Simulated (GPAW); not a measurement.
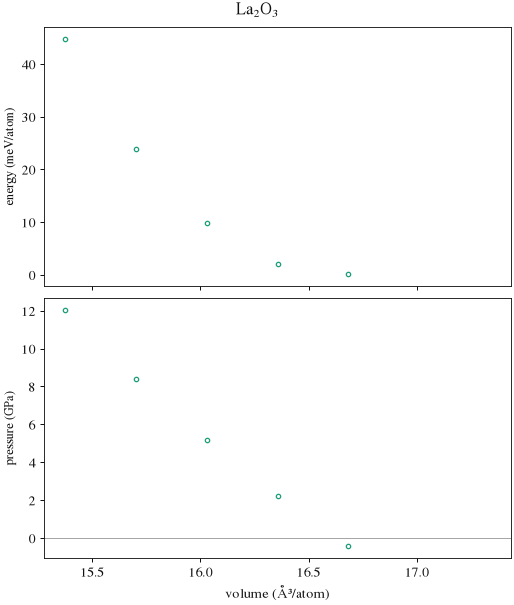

The picture above shows the energy and pressure against volume for La₂O₃, space group P-3m1 (No. 164).

Cell as given: a = 3.931 Å, b = 3.931 Å, c = 6.112 Å, α = 90.00°, β = 90.00°, γ = 120.00°; 5 atoms.

Method: PAW DFT in plane waves, on a grid or in atomic orbitals, no spin polarisation; energies at scaled volumes of the given cell, shape and fractions fixed, counted from the fit's minimum, third-order Birch-Murnaghan fit (GPAW 26.7.0). Level: PBE.

- k mesh: 5×5×3
- occupations: Fermi–Dirac
- smearing width: 0.05 eV
- potentials: GPAW PAW data sets (gpaw data 1.2.1)
- wave cutoff: 800 eV
- program settings: basis pw

The points at volume 17.01 Å³/atom and 17.34 Å³/atom are left out of the plot. What values does the calculation give there?

```csv
volume (Å³/atom),energy (meV/atom),pressure (GPa)
17.01,3.15,-2.79
17.34,10.87,-4.93
```

Note: compensation charges of f shells cut short; the atomic fractions, and in a volume scan the shape, are frozen while scaling, which makes layered, chain and framework solids too stiff.

Time and hardware: the PBE equation of state behind this (5 atoms in its input) took 5 min of wall time on one thread of Arm Neoverse V2. The host was shared, so the time is rough.
